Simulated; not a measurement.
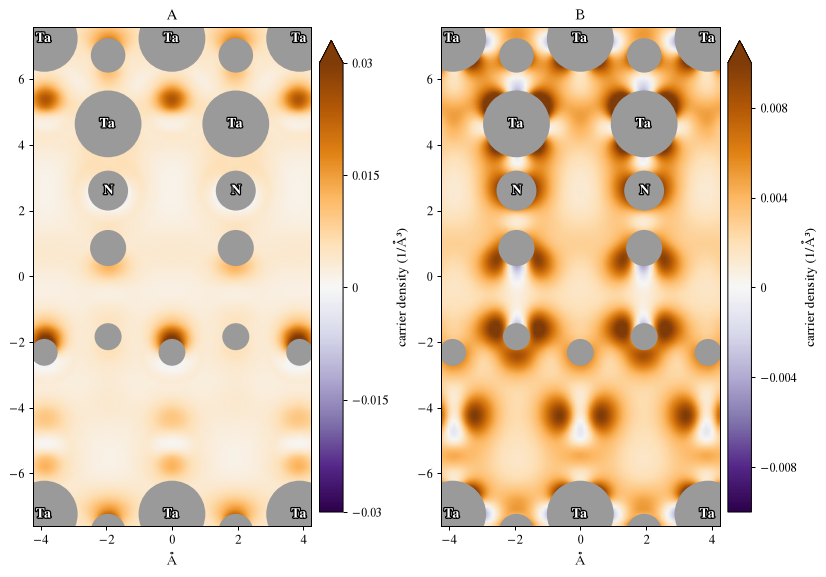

Ta3N5, doped once with holes and once with electrons (0.5 e in the calculation's cell of 16 atoms, uniform background, atoms fixed). Each panel shows the carrier's density (positive where it sits) on the (011) plane of the conventional cell; grey discs cover the cores. Cores are masked to 1.0 Å (Ta) and 0.6 Å (N).

Space group Cmcm; the calculation finds a residual pressure of about 5 GPa at this fixed cell.

Computed with an electronic-structure code, DFT PBE, scalar-relativistic, plane waves, PAW.

Which panel shows the hole and which the electron?

A is the hole: outside the cores it is densest at the edge of the masked core of N; it divides as N about 80 % and Ta about 20 %. B is the electron: outside the cores it is densest at the edge of the masked core of Ta; it divides as N about 60 % and Ta about 40 %. Shares are sums over atomic cells sized by the Bader volumes, which fill 30 % (Ta) and 70 % (N) of the cell, so only an excess over these marks a preference; they are shares of the net change, screening included, and the band-edge orbitals themselves can be more concentrated.

Run times: 120 s (hole) and 2.1 min (electron), on 4 threads of Arm Neoverse N1, on a shared host.
